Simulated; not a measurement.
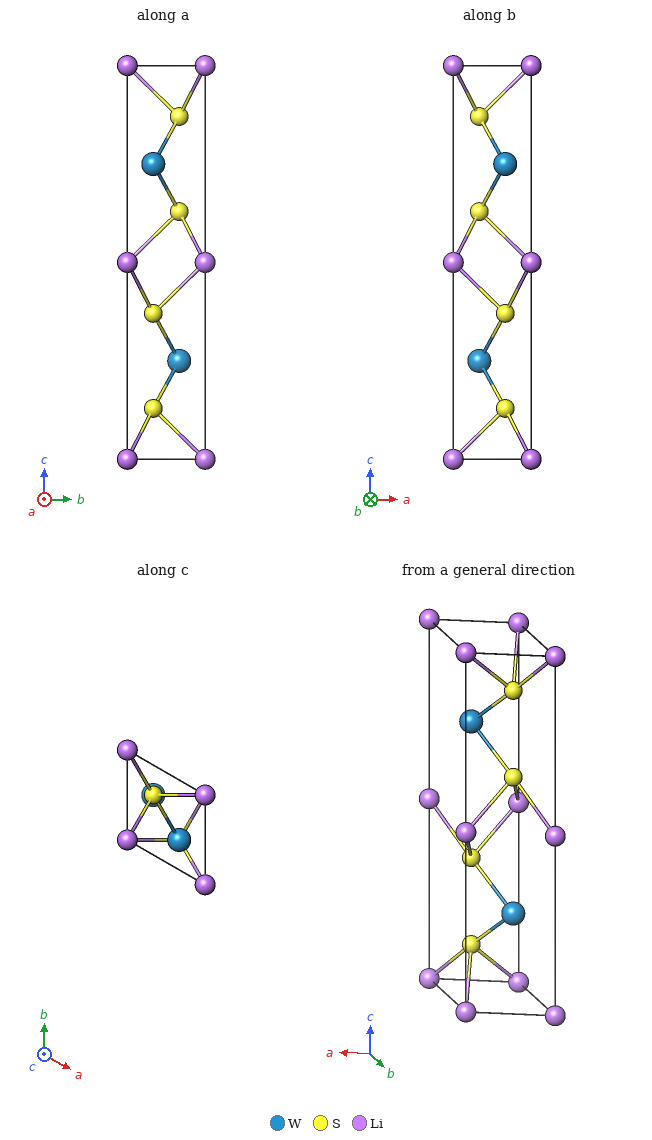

The figure gives a ball-and-stick picture of the atoms, viewed along the a axis, along the b axis, along the c axis and from a general direction. The frame is the conventional unit cell; atoms at its boundary are shown with their periodic copies.

Lattice: a = 3.13 Å, b = 3.13 Å, c = 13.74 Å, α = 90.00°, β = 90.00°, γ = 120.00°.

Pairs joined by sticks: Li–S up to 3.03 Å, S–W up to 3.09 Å (cut-off distances).

Question: Find the formula by counting the atoms in the cell.

Answer: LiWS$_{2}$. The cell holds 2 Li, 2 W, 4 S, counting shared atoms by their share.

Question: Space group?

Answer: P6_3/mmc (No. 194), with W on 2c, S on 4f and Li on 2a.

Question: What kind of network do the bonds form?

Answer: With all bonds counted the structure is a three-dimensional framework. Leaving out the bonds to Li, what remains is WS2 layers parallel to (001).

It derives from a structure based on an entry of the Crystallography Open Database. The picture shows the end point of a geometry optimisation with DFT PBE+D3(BJ), scalar-relativistic, plane waves, PAW.

Run time: the PBE+D3(BJ) cell relaxation behind this (8 atoms in its input) needed 18 s of wall time on 2 threads of Intel Xeon Platinum 8581C (Emerald Rapids), with a peak memory of 0.61 GiB. The host was shared, and the program was a development build.
